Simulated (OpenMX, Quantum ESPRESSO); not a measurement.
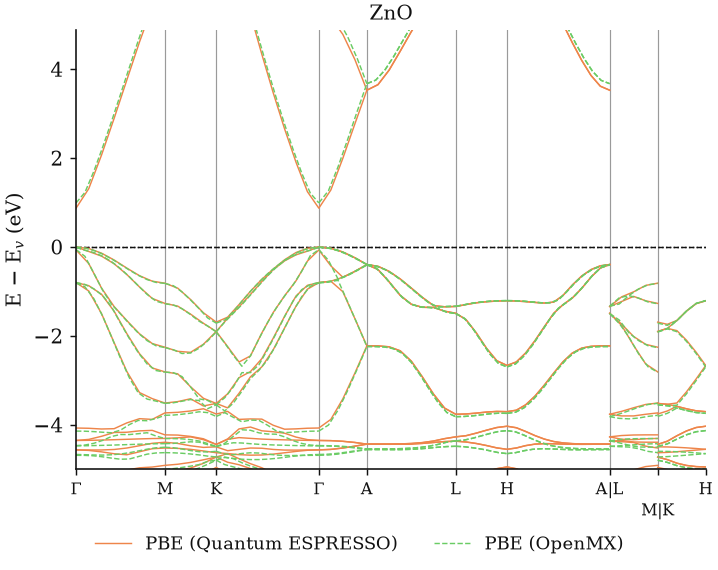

Band structures of wurtzite ZnO, space group P6_3mc (No. 186), 4 atoms in the cell (a = 3.249 Å, c = 5.206 Å (hexagonal axes)), by two programs with one functional on the same cell. Each is counted from its own valence-band top.

How do the runs compare?

Answer. PBE (Quantum ESPRESSO) gives a gap of 0.87 eV along the path and PBE (OpenMX) gives a gap of 0.99 eV along the path.

Settings. PBE (Quantum ESPRESSO): PseudoDojo 0.4.1 SR PBE standard, no spin polarisation, no spin-orbit coupling, 9×9×5 k mesh, 1143 eV cutoff, Fermi-Dirac smearing of 0.05 eV (Quantum ESPRESSO 7.5). PBE (OpenMX): OpenMX 2013 PBE set, Zn6.0H-s3p2d2f1, O6.0-s3p2d2, grid cutoff 500 Ry, no spin polarisation, no spin-orbit coupling, 9×9×5 k mesh, Fermi-Dirac smearing of 0.05 eV (OpenMX).

LDA, GGA and most meta-GGA functionals understate gaps. PBE (OpenMX): the basis of atomic orbitals isn't converged, which shifts gaps and empty levels.

Wall times with 4 atoms in the input: PBE band structure in Quantum ESPRESSO, 2.6 min on one thread of Arm Neoverse V1. The times give a sense of scale. The hosts were shared, so the times are rough.
